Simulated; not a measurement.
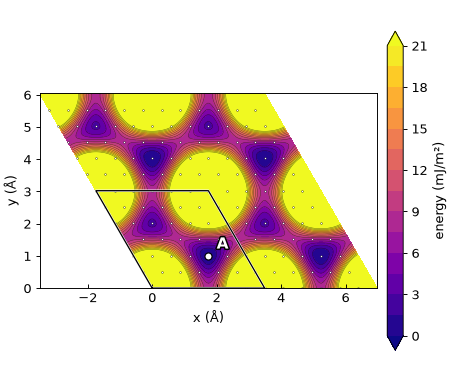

A bilayer of two ZrBr sheets (8 atoms in the cell). The upper layer of a bilayer is slid over the lower one; relaxed at each slide: nothing; the origin of the map has Br5 above Br4; the distance between the facing planes is held at 3.48 Å. Places are given modulo a cell vector. The map is drawn in real space over the plane of the slide. Grid: 6 × 6 points; 10 points were computed and 26 follow by symmetry. Energies: mJ/m², counted from the lowest grid point. At a held distance the lowest stacking need not be the one that binds best once the distance relaxes. These are results of DFT PBE+D3(BJ), scalar-relativistic, plane waves, PAW, not measurements. Settings: cutoff 420 eV, k-mesh 12×12×1, gaussian smearing 0.1 eV, no spin polarisation.

In the figure: filled contours, dots at the grid points, the outline of one cell of the 2 × 2 shown, one colour for all values above the top of the scale, the point A. Between grid points the surface is interpolated.

Q: What is the easiest way out of the well at A, and how high is the barrier?

A: The easiest path leads from the well at (4/6, 2/6) of the cell vectors to the well at (2/6, 4/6) of the cell vectors, about 2.7 mJ/m² higher. Its highest point lies about 8.2 mJ/m² above the bottom of the first well on the interpolated surface, at about (0.03, 0.52) of the cell vectors. Seen from the upper well the barrier is about 5.6 mJ/m². This is the barrier on the constrained surface; relaxing the other coordinates would change it.

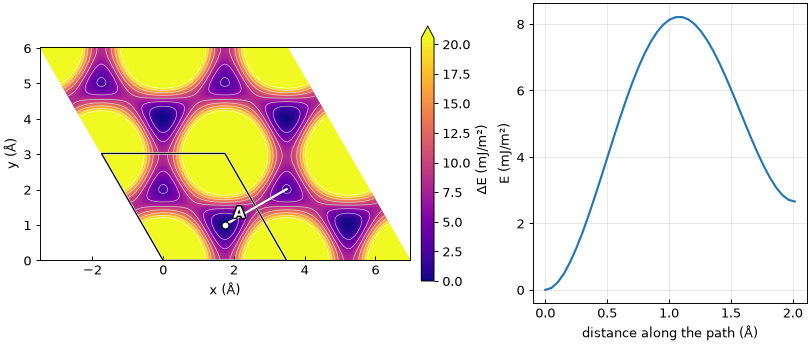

In the figure: a smooth colour map with a few white contour lines, a line along the lowest path, the outline of one cell of the 2 × 2 shown, one colour for all values above the top of the scale, the energy along the path at the right. Between grid points the surface is interpolated.

Run time: the run behind this (8 atoms in its input) needed 5.3 min of wall time on one thread of Intel Xeon 6975P-C (Granite Rapids). Command: `dft run input.yaml --threads 1 --pin off --max-ram 3072MiB --backend cpu --events-out ev --progress --plain --runs-dir out`. The host was shared, and the program was a development build.
